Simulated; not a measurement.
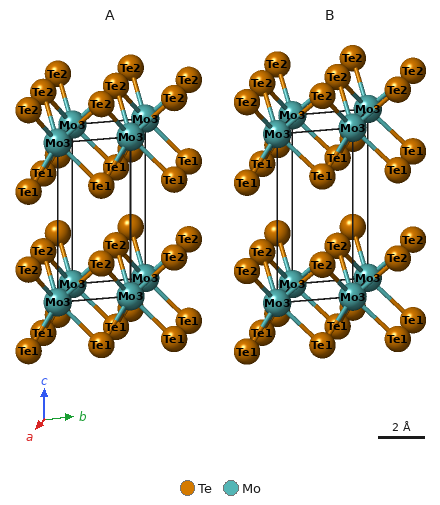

Two geometries of crystalline Te$_{2}$Mo (set up in P-6m2): one is the relaxed structure, the other was perturbed away from it. Style: ball-and-stick. Shown: the cell of the calculation, slightly off an axis.

Theory: DFT PBE+D3(BJ), scalar-relativistic, plane waves, PAW. Settings: plane-wave cutoff 420 eV; k-point mesh 9 × 9 × 4; occupations gaussian; smearing width 0.02 eV; no spin polarisation.

Q: Which is the distorted one, and what does the distortion cost?

A: Structure A is the perturbed one. The volume is changed by −12.0 %. The cell's shape and the atoms are relaxed at that volume. Energy change: +61.9 meV per atom. The pressure goes from 0.0 to 7.4 GPa. Cell: a = b 3.495 → 3.374 Å (−3.5 %), c 7.624 → 7.200 Å (−5.6 %). Volume −12.0 %. The largest moves relative to the cell, 0.12 Å, are those of Te1 and Te2. Te2 goes along +c. Mo stays in place. Among the bonded contacts that change: Mo–Te 2.717 → 2.680 Å. The space group stays P-6m2 (No. 187).

Wall times with 3 atoms in the input: PBE+D3(BJ) fixed-volume relaxation, 43 s; PBE+D3(BJ) single point, 57 s. They ran on one thread of Arm Neoverse V2. The times give a sense of scale, and aren't a controlled comparison. The hosts were shared, and the program was a development build.
